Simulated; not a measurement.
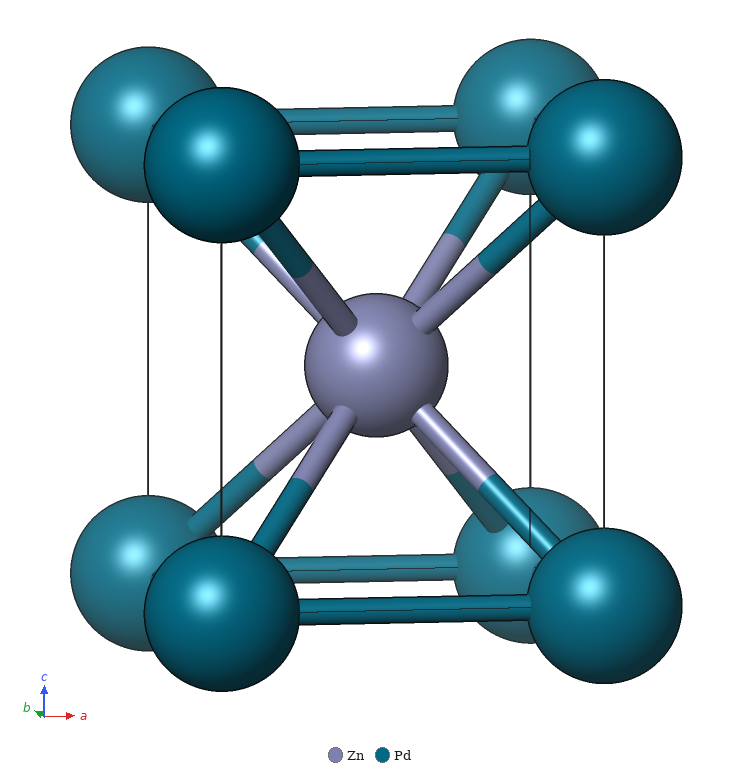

This ball-and-stick model is shown slightly off an axis. Thin lines show the conventional unit cell, with boundary atoms drawn in all their periodic places.

The box has a = 2.89 Å, b = 2.89 Å, c = 3.35 Å, α = 90.00°, β = 90.00°, γ = 90.00°.

Contacts drawn as bonds: Pd–Pd up to 3.03 Å, Pd–Zn up to 2.96 Å, Zn–Zn up to 2.98 Å (cut-off distances).

Question: Determine the stoichiometry.

Answer: ZnPd. The cell holds 1 Zn, 1 Pd, counting shared atoms by their share.

Question: Identify the space group.

Answer: P4/mmm (No. 123), with Zn on 1d and Pd on 1a.

Question: Is the bonded network molecular, chain-like, layered or three-dimensional?

Answer: The bonds build a three-dimensional framework.

The structure comes from a structure listed in the Materials Project. Earlier steps of the study may have refined or changed the cell and positions. The program was used for an electronic-structure calculation on it.

Run time: the PBE single point behind this (2 atoms in its input) needed 2 s (wall time) on one thread (processor not recorded). The command was `dft run input.yaml --threads 1 --pin off --max-ram 1331MiB --backend cpu --events-out ev --progress --plain --runs-dir out`. The program was a development build.
